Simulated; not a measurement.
## In: elastic-constant calculation (part 2 of 2)

In (1 atom in the cell); DFT, r2SCAN, plane waves, PAW, no spin polarisation; cutoff 500 eV, 24×24×24 k-mesh, Fermi–Dirac smearing of 0.05 eV. The structure derives from an entry of the Crystallography Open Database. It belongs to a series of runs on one base structure; here: strain amplitude 0.0002, PAW files. The settings are looser than a standard set-up, so the numbers are not reference values.

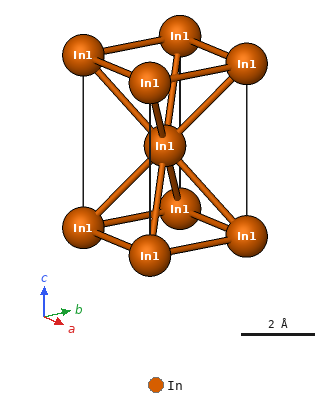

Figure 1. The structure (ball-and-stick view of the cell 2 times as large as that of the calculation, set on its symmetry axes, seen at an oblique angle; atoms are numbered from 1 in the order of the input). An atom can appear more than once, as a periodic image.

Output, continued
```
SCF iter   1: F=—  HF=-5611.821674 eV  |F-HF|=—  |Δ(HF+E_count)|=         —  Δρ=7.00e-6  dr2=2.14e-8  dr2_τ=9.91e-8  ethr=1.08e-10  ⟨swp⟩=3.3  Hψ=340167  notcnv=0  defer=844
preconditioner: auto → none  [metal: Δε(μ)=0.020 eV  Ē_g=20.665 eV  σ=0.050 eV  W_gap=0.10  n_scr=8 (ndim 8)  ℏωp=26.1 eV  f_vac=0.000  D(μ)=0.34/eV (n_scr^D=0)]
SCF iter   2: F=—  HF=-5611.821675 eV  |F-HF|=—  |Δ(HF+E_count)|=   2.51e-7  Δρ=2.00e-6  dr2=5.08e-10  dr2_τ=4.73e-11  ethr=1.08e-10  ⟨swp⟩=2.0  Hψ=62445  notcnv=0  defer=844
SCF iter   3: F=—  HF=-5611.821675 eV  |F-HF|=—  |Δ(HF+E_count)|=  6.85e-10  Δρ=1.14e-6  dr2=1.49e-10  dr2_τ=5.29e-12  ethr=3.90e-12  ⟨swp⟩=2.0  Hψ=44119  notcnv=0  defer=844
SCF iter   4: F=—  HF=-5611.821675 eV  |F-HF|=—  |Δ(HF+E_count)|=  3.31e-10  Δρ=1.55e-7  dr2=8.69e-12  dr2_τ=4.60e-14  ethr=1.15e-12  ⟨swp⟩=2.1  Hψ=61019  notcnv=0  defer=844
SCF iter   5: F=—  HF=-5611.821675 eV  |F-HF|=—  |Δ(HF+E_count)|=  1.82e-12  Δρ=7.17e-8  dr2=2.06e-12  dr2_τ=7.11e-15  ethr=6.69e-14 (applied; sched 1.00e-12)  ⟨swp⟩=1.0  Hψ=38766  notcnv=0  defer=1186
SCF iter   6: F=—  HF=-5611.821675 eV  |F-HF|=—  |Δ(HF+E_count)|=  9.09e-12  Δρ=2.65e-8  dr2=2.83e-13  dr2_τ=9.74e-16  ethr=1.58e-14 (applied; sched 1.00e-12)  ⟨swp⟩=1.0  Hψ=38603  notcnv=0  defer=1186
SCF iter   7: F=-5611.821675 eV  HF=-5611.821675 eV  |F-HF|=9.09e-13  |Δ(HF+E_count)|=  8.19e-12  Δρ=6.16e-9  dr2=1.46e-14  dr2_τ=6.07e-17  ethr=1.00e-12  ⟨swp⟩=4.0  Hψ=120914  notcnv=0
SCF 7 converged in 7 iterations: F = -5611.821675 eV  dr2 = 1.46e-14
iter 1 solved again at ethr=1.00e-12 eV; its pass at ethr=3.10e-3 eV (dr2=1.77e-13 eV) is discarded
SCF iter   1: F=—  HF=-5611.821675 eV  |F-HF|=—  |Δ(HF+E_count)|=         —  Δρ=4.06e-8  dr2=1.87e-13  dr2_τ=1.94e-13  ethr=1.00e-12  ⟨swp⟩=2.1  Hψ=321383  notcnv=0  defer=802
SCF iter   2: F=-5611.821675 eV  HF=-5611.821675 eV  |F-HF|=0.00e0  |Δ(HF+E_count)|=  1.82e-12  Δρ=2.08e-8  dr2=5.78e-14  dr2_τ=5.23e-15  ethr=1.00e-12  ⟨swp⟩=3.0  Hψ=161268  notcnv=0
SCF 8 converged in 2 iterations: F = -5611.821675 eV  dr2 = 5.78e-14
iter 1 solved again at ethr=4.37e-11 eV; its pass at ethr=3.10e-3 eV (dr2=5.68e-9 eV) is discarded
SCF iter   1: F=—  HF=-5611.821674 eV  |F-HF|=—  |Δ(HF+E_count)|=         —  Δρ=3.63e-6  dr2=3.83e-9  dr2_τ=9.44e-8  ethr=4.37e-11  ⟨swp⟩=3.3  Hψ=185951  notcnv=0  defer=438
preconditioner: auto → none  [metal: Δε(μ)=0.023 eV  Ē_g=20.665 eV  σ=0.050 eV  W_gap=0.11  n_scr=8 (ndim 8)  ℏωp=26.1 eV  f_vac=0.000  D(μ)=0.34/eV (n_scr^D=0)]
SCF iter   2: F=—  HF=-5611.821675 eV  |F-HF|=—  |Δ(HF+E_count)|=   2.50e-7  Δρ=2.53e-6  dr2=1.18e-9  dr2_τ=2.16e-11  ethr=2.95e-11  ⟨swp⟩=3.0  Hψ=36281  notcnv=0  defer=438
SCF iter   3: F=—  HF=-5611.821675 eV  |F-HF|=—  |Δ(HF+E_count)|=  8.99e-10  Δρ=1.83e-6  dr2=6.01e-10  dr2_τ=7.84e-12  ethr=9.11e-12  ⟨swp⟩=1.0  Hψ=21065  notcnv=0  defer=438
SCF iter   4: F=—  HF=-5611.821675 eV  |F-HF|=—  |Δ(HF+E_count)|=  6.73e-10  Δρ=2.77e-7  dr2=2.18e-11  dr2_τ=1.20e-13  ethr=4.62e-12  ⟨swp⟩=2.1  Hψ=31036  notcnv=0  defer=438
SCF iter   5: F=—  HF=-5611.821675 eV  |F-HF|=—  |Δ(HF+E_count)|=  1.27e-11  Δρ=1.67e-7  dr2=7.96e-12  dr2_τ=5.25e-14  ethr=1.68e-13 (applied; sched 1.00e-12)  ⟨swp⟩=1.2  Hψ=22782  notcnv=0  defer=670
SCF iter   6: F=—  HF=-5611.821675 eV  |F-HF|=—  |Δ(HF+E_count)|=  3.64e-12  Δρ=8.71e-8  dr2=2.16e-12  dr2_τ=1.50e-14  ethr=6.13e-14 (applied; sched 1.00e-12)  ⟨swp⟩=1.0  Hψ=20929  notcnv=0  defer=670
SCF iter   7: F=—  HF=-5611.821675 eV  |F-HF|=—  |Δ(HF+E_count)|=  9.09e-13  Δρ=4.85e-8  dr2=6.70e-13  dr2_τ=4.95e-15  ethr=1.66e-14 (applied; sched 1.00e-12)  ⟨swp⟩=1.0  Hψ=20929  notcnv=0  defer=670
SCF iter   8: F=-5611.821675 eV  HF=-5611.821675 eV  |F-HF|=1.82e-12  |Δ(HF+E_count)|=  2.73e-12  Δρ=1.79e-8  dr2=9.06e-14  dr2_τ=6.56e-16  ethr=1.00e-12  ⟨swp⟩=3.0  Hψ=79283  notcnv=0
SCF 9 converged in 8 iterations: F = -5611.821675 eV  dr2 = 9.06e-14
iter 1 solved again at ethr=1.00e-12 eV; its pass at ethr=3.10e-3 eV (dr2=2.15e-13 eV) is discarded
SCF iter   1: F=—  HF=-5611.821675 eV  |F-HF|=—  |Δ(HF+E_count)|=         —  Δρ=4.10e-8  dr2=2.25e-13  dr2_τ=1.94e-13  ethr=1.00e-12  ⟨swp⟩=2.1  Hψ=174859  notcnv=0  defer=421
SCF iter   2: F=-5611.821675 eV  HF=-5611.821675 eV  |F-HF|=0.00e0  |Δ(HF+E_count)|=  7.28e-12  Δρ=2.22e-8  dr2=7.70e-14  dr2_τ=6.55e-15  ethr=1.00e-12  ⟨swp⟩=3.0  Hψ=84852  notcnv=0
SCF 10 converged in 2 iterations: F = -5611.821675 eV  dr2 = 7.70e-14
SCF converged after 2 iterations
Free energy (F): -5611.821675 eV
Harris-Foulkes:  -5611.821675 eV  (|F-HF|=1.82e-12)
Internal energy: -5611.818822 eV  (E = F + TS)
E sigma→0 (E₀):  -5611.820248 eV
Entropy (-TS):   -0.002853 eV (-2.853 meV/atom)
Fermi energy:    10.163556 eV
--- Per-component energies (eV) ---
  E_band       = -31.567641
  E_kinetic    = 241.228586
  E_local      = -1079.723613  (includes V_loc(G=0)·N_el)
  E_nonlocal   = 366.569480
  E_hartree    = 424.233310
  E_xc         = -201.511935
  E_vxc        = -107.627195  (∫ρ·V_xc dr)
  E_paw        = -4181.480215  (= ΣΔE_a)
  E_vpaw       = -308.131333  (= ΣTr[D̂ρ^β])
  E_aug_tail   = 0.000008  (compensation charges beyond the density's cutoff)
  E_vtau       = 7.649808  (kinetic-family band-sum trace: ∫τ·v_τ [+ j·A + Jᵃ·Aᵃ] dr)
  E_ewald      = -1182.099987
  E_core_change = 0.965546  (= ΣΔE_core)
  E_smearing   = -0.002853  (= −TS)
  E_closure    = 0.000000  (closes the sum)
  Σ components = -5611.821675   (vs F -5611.821675, Δ=0.00e0)
--- Forces (eV/Å), atoms counted from 1 ---
  atom   1  In    -0.00000000     0.00000000     0.00000000
  max |Σ_I F_I| component: 3.16e-30 eV/Å
--- Stress (GPa, compression-positive) ---
       -0.006940       0.000000       0.000000
        0.000000      -0.006940       0.000000
        0.000000       0.000000       0.010676
  P = ⅓ Tr σ = -0.0011 GPa (-0.011 kbar)
--- Band table (eV; the first three rows and the last of 1063) ---
  k-point 0: bands = ["-5.1980", "-5.0744", "-5.0744", "-5.0067", "-4.8814", "0.1508", "21.2683", "21.2683", "21.5095", "22.2994", "24.6137"]
  k-point 1: bands = ["-5.1900", "-5.0788", "-5.0699", "-5.0044", "-4.8849", "0.2069", "20.8404", "21.0618", "21.0943", "21.9879", "25.0975"]
  k-point 2: bands = ["-5.1661", "-5.0916", "-5.0567", "-4.9982", "-4.8948", "0.3755", "19.9426", "20.2235", "20.5379", "21.3561", "26.1613"]
  k-point 1062: bands = ["-5.3790", "-5.2468", "-4.7797", "-4.7499", "-4.7499", "7.0890", "7.2277", "15.2202", "15.2202", "18.6401", "19.1175"]
--- Elastic constants: 4 strain directions × 2 members + reference (group order 16) ---
  dense FFT box of the reference and of every strained cell: 25×25×25
  strains applied: 11, 33, 23, 12; error gains: componentwise 1.00 (the most a stress slope's error grows in a printed constant), spectral 1.41 (1 for all six strains in a standard setting)
  C = ∂σ_k/∂η_j (tension-positive GPa; Voigt order 11 22 33 23 13 12):
        66.242     28.849     33.630      0.000      0.000      0.000
        28.849     66.242     33.630      0.000      0.000      0.000
        33.643     33.643     56.446      0.000      0.000      0.000
         0.000      0.000      0.000     10.487      0.000      0.000
        -0.000     -0.000      0.000      0.000     10.487     -0.000
         0.000      0.000      0.000      0.000      0.000     19.353
  reference stress σ⁰ (GPa):      0.007      0.007     -0.011      0.000      0.000     -0.000
  C* (energy form; C + prestress term) asymmetry max|C*_kj − C*_jk| = 4.656e-3 GPa — a small one proves nothing (zero by symmetry where the batch's group is 432, −43m or m−3m); a large one is finite-difference/SCF noise where every solve meets its electron count
  moduli (Voigt/Reuss/Hill, GPa): K = 42.35/42.28/42.31   G = 14.25/13.24/13.74   E = 37.21   ν = 0.353
  mechanically stable: yes (min eigenvalue of sym C = 10.49 GPa)
  strain η (Voigt 11):  stress-route row diagonal C_11 = 66.24 GPa, energy-path curvature d²(F+E_count+ΔE)/dδ²/Ω₀ = 66.25 GPa
         δ    σ_11 (GPa)             F (eV)   n_scf  n_hpsi   n_pw
    -2.000e-4      -0.0063       -5611.8216746       7  438632    684   relax 0 steps, max|allowed force component| 0.00e0 eV/Å
     2.000e-4       0.0202       -5611.8216742       2  297958    684   relax 0 steps, max|allowed force component| 0.00e0 eV/Å
  strain η (Voigt 33):  stress-route row diagonal C_33 = 56.45 GPa, energy-path curvature d²(F+E_count+ΔE)/dδ²/Ω₀ = 56.43 GPa
         δ    σ_33 (GPa)             F (eV)   n_scf  n_hpsi   n_pw
    -2.000e-4      -0.0220       -5611.8216741       7  238555    684   relax 0 steps, max|allowed force component| 0.00e0 eV/Å
     2.000e-4       0.0006       -5611.8216748       2  161037    684   relax 0 steps, max|allowed force component| 0.00e0 eV/Å
  strain η (Voigt 23):  stress-route row diagonal C_44 = 10.49 GPa, energy-path curvature d²(F+E_count+ΔE)/dδ²/Ω₀ = 10.51 GPa
         δ    σ_23 (GPa)             F (eV)   n_scf  n_hpsi   n_pw
    -2.000e-4      -0.0021       -5611.8216746       7  771485    684   relax 0 steps, max|allowed force component| 0.00e0 eV/Å
     2.000e-4       0.0021       -5611.8216746       2  548141    684   relax 0 steps, max|allowed force component| 0.00e0 eV/Å
  strain η (Voigt 12):  stress-route row diagonal C_66 = 19.35 GPa, energy-path curvature d²(F+E_count+ΔE)/dδ²/Ω₀ = 19.36 GPa
         δ    σ_12 (GPa)             F (eV)   n_scf  n_hpsi   n_pw
    -2.000e-4      -0.0039       -5611.8216746       8  453798    684   relax 0 steps, max|allowed force component| 0.00e0 eV/Å
     2.000e-4       0.0039       -5611.8216746       2  295279    684   relax 0 steps, max|allowed force component| 0.00e0 eV/Å
```

File elastic.tsv
```
# convention: tension-positive GPa; Voigt order 11 22 33 23 13 12; engineering shear strains; stresses and constants hold the Pulay correction, whose part of sigma0, of c and of each member's stress the lines and columns named pulay_correction_..._gpa give (of
# sigma0_gpa = 6.9394906971e-3 6.9394906971e-3 -1.0675873334e-2 1.3896667098e-16 1.3896667098e-16 -0.0000000000e0
# pulay_correction_sigma0_gpa = -1.9286331567e-2 -1.9286331567e-2 -1.9727251563e-2 -7.4216209174e-21 -0.0000000000e0 -0.0000000000e0
# c_energy_asymmetry_gpa = 4.6560825921e-3
# group_order = 16
# error_gain_componentwise = 1.0000000000e0	error_gain_spectral = 1.4142135624e0
# k_voigt_gpa = 4.2352567143e1	k_reuss_gpa = 4.2276652469e1	k_hill_gpa = 4.2314609806e1
# g_voigt_gpa = 1.4252375354e1	g_reuss_gpa = 1.3237060520e1	g_hill_gpa = 1.3744717937e1
# youngs_gpa = 3.7205739102e1	poisson = 3.5345589749e-1
# min_eigenvalue_gpa = 1.0486511273e1	stable = true
# k	c_k1_gpa	c_k2_gpa	c_k3_gpa	c_k4_gpa	c_k5_gpa	c_k6_gpa	c_energy_k1_gpa	c_energy_k2_gpa	c_energy_k3_gpa	c_energy_k4_gpa	c_energy_k5_gpa	c_energy_k6_gpa	pulay_correction_c_k1_gpa	pulay_correction_c_k2_gpa	pulay_correction_c_k3_gpa	pulay_correction_c_k4_gpa	pu
```

This output came from the following input.

Input file
```yaml
crystal:
  lattice:
    - [-1.62317005034, 1.62317005034, 2.4922023711]
    - [1.62317005034, -1.62317005034, 2.4922023711]
    - [1.62317005034, 1.62317005034, -2.4922023711]
  atoms:
    - { symbol: In, position: [0.0, 0.0, 0.0] }
kpoints:
  mp_grid: { grid: [24, 24, 24] }
scf:
  occupations: { method: fermi_dirac, width: 0.05 }
hamiltonian:
  xc: r2scan
  pseudopotentials: { kind: paw }
elastic:
  mode: relaxed_ion
  stencil: two_point
  amplitude: 0.0002
```

Launched with:
```bash
dft run input.yaml --threads 1 --pin off --max-ram 2560MiB --backend cpu --events-out ev --progress --plain --runs-dir out
```

Summary

| quantity | value |
| --- | --- |
| outcome | converged |
| space group (tolerance 0.01 Å) | I4/mmm (139) |
| electrons treated | 13 |
| free energy | −5611.8217 eV |
| Fermi energy | 10.164 eV |
| pressure | 0.00 GPa |
| largest force (length of the vector) | under 0.001 eV/Å |
| hardware | 1 thread of Arm Neoverse V2, 24 GiB of memory available, shared host |
| wall time | 9.5 min |
| peak memory | 1.6 GiB |

Notes

Settings noted for this run: strain amplitude 0.0002, PAW files. These settings are looser than, or depart from, a standard set-up, so the numbers are not reference values for this system.
